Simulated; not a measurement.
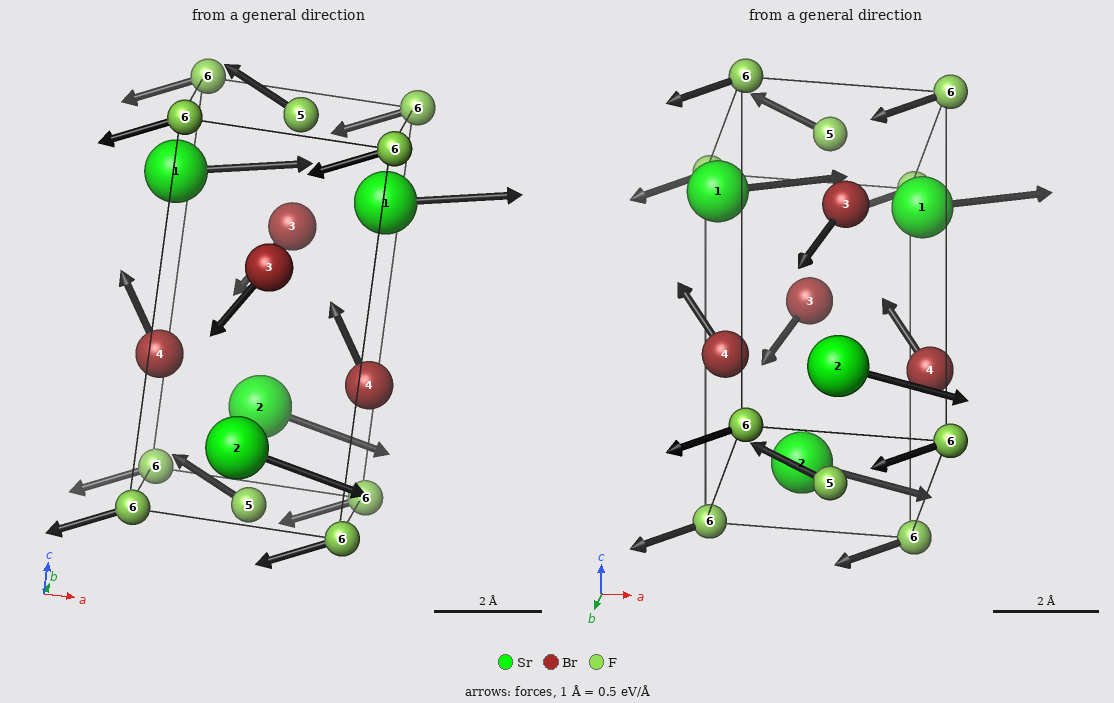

The structure above is drawn in spheres-only style and viewed from two general directions. The lines enclose the simulation cell; boundary atoms appear with their images. The arrows are the computed forces on the atoms.

System: SrBrF. All computed values are from DFT PBE, scalar-relativistic, plane waves, PAW. Settings: a 420 eV plane-wave basis, a 6×6×4 grid in reciprocal space, Gaussian smearing of 0.02 eV, no spin polarisation.

> Do the forces show a relaxed structure?

No. The atoms still feel forces of up to about 1 eV/Å, far above a usual threshold of 0.01 to 0.03 eV/Å.

> Which atom has the biggest force on it?

Sr1 and Sr2, about 1 eV/Å.

> How do the mean forces compare between the elements?

Mean magnitudes: about Sr 1 eV/Å, Br 0.66 eV/Å, F 0.71 eV/Å.

The structure was taken from a structure listed in the Materials Project. The cell was then strained or its atoms displaced on purpose. A calculation with the program used it as input.

Time and hardware: the PBE single point behind this (6 atoms in its input) took 14 s on one thread (processor not recorded). Command: `dft run input.yaml --threads 1 --pin off --max-ram 1331MiB --backend cpu --events-out ev --progress --plain --runs-dir out`. The program was a development build.
